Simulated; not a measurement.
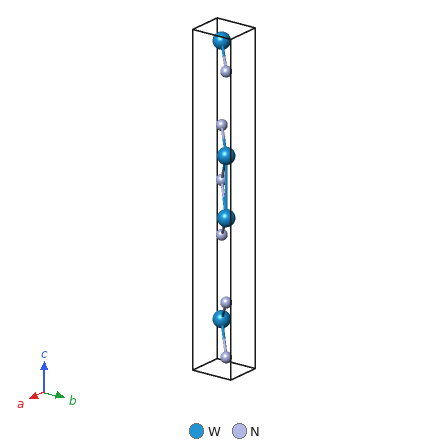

System: W₂N₃, space group P6_3/mmc (No. 194). The picture shows the cell.

Structure:
```yaml
crystal:
  lattice:
    - [-2.88466, 0.00000, 0.00000]
    - [-1.44233, -2.49819, 0.00000]
    - [0.00000, 0.00000, 15.89440]
  atoms:
    - { symbol: W, position: [0.66667, 0.66667, 0.45436] }
    - { symbol: W, position: [0.33333, 0.33333, 0.13694] }
    - { symbol: W, position: [0.33333, 0.33333, 0.95436] }
    - { symbol: W, position: [0.66667, 0.66667, 0.63694] }
    - { symbol: N, position: [0.66667, 0.66667, 0.20683] }
    - { symbol: N, position: [0.33333, 0.33333, 0.38447] }
    - { symbol: N, position: [0.33333, 0.33333, 0.70683] }
    - { symbol: N, position: [0.66667, 0.66667, 0.88447] }
    - { symbol: N, position: [0.66667, 0.66667, 0.04565] }
    - { symbol: N, position: [0.33333, 0.33333, 0.54565] }
```

Calculation: rigid opening of a crystal across a plane by lengthening cell vector c along the normal, one cut a cell, unrelaxed, by plane-wave density functional theory with PAW datasets, free energies less that of the undisturbed cell; scalar-relativistic. Level: PBEsol, no spin polarisation.

- wave cutoff: 420 eV
- k mesh: 15×15×3
- occupations: Gaussian
- smearing width: 0.15 eV
- k shift: (0, 0, 0) (mesh steps)
- start: relaxed
- height of the cut: 0 (fraction of cell vector c)

What does the calculation give for the separation energy against opening? The opening takes the values −0.30, −0.15, 0.00, 0.25, 0.50, 0.75, 1.00, 1.50, 2.00, 3.00, 4.50, 6.00 Å.

The energy levels off at about 10400 mJ/m², the work of separating the two rigid halves, or 5180 mJ/m² for each new face on average. The energy rises on both sides of the starting structure, which is therefore a minimum along this path. The separation energy is 2275.4 mJ/m² at opening −0.30 Å and 10362.3 mJ/m² at 6.00 Å; the lowest computed point is at opening 0.00 Å (0.0 mJ/m²). The greatest sampled traction is 79.8 GPa.

| opening (Å) | separation energy (mJ/m²) |
| --- | --- |
| −0.30 | 2275.4 |
| −0.15 | 493.9 |
| 0.00 | 0.0 |
| 0.25 | 895.2 |
| 0.50 | 2737.3 |
| 0.75 | 4702.1 |
| 1.00 | 6417.7 |
| 1.50 | 8502.8 |
| 2.00 | 9475.9 |
| 3.00 | 10140.2 |
| 4.50 | 10313.7 |
| 6.00 | 10362.3 |

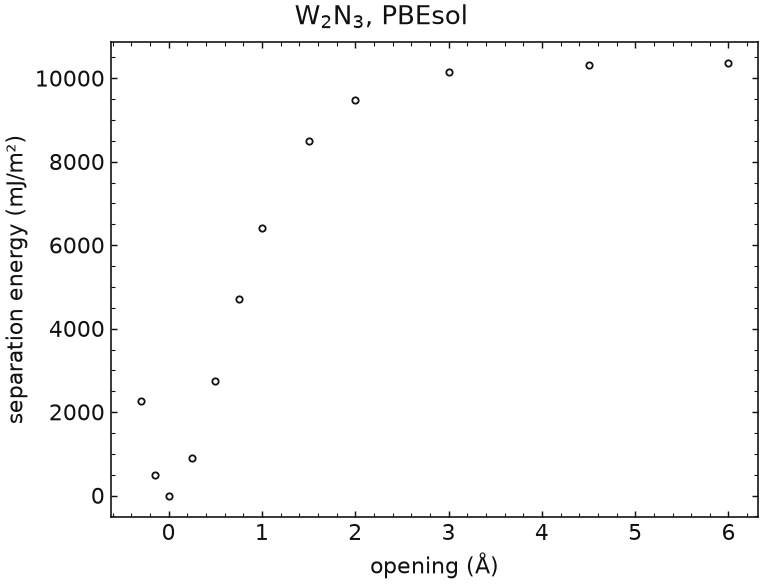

Run times: 12 of the runs behind this (PBEsol single point; inputs of 10 atoms) took 9.6 to 29 s of wall time each (median 18 s), on 2 threads of Intel Xeon at 2.8 GHz (Skylake/Cascade Lake). Launch command: `dft run input.yaml --threads 2 --pin off --max-ram 5120MiB --backend cpu --events-out ev --progress --plain --runs-dir out`. The hosts were shared, and the program was a development build.
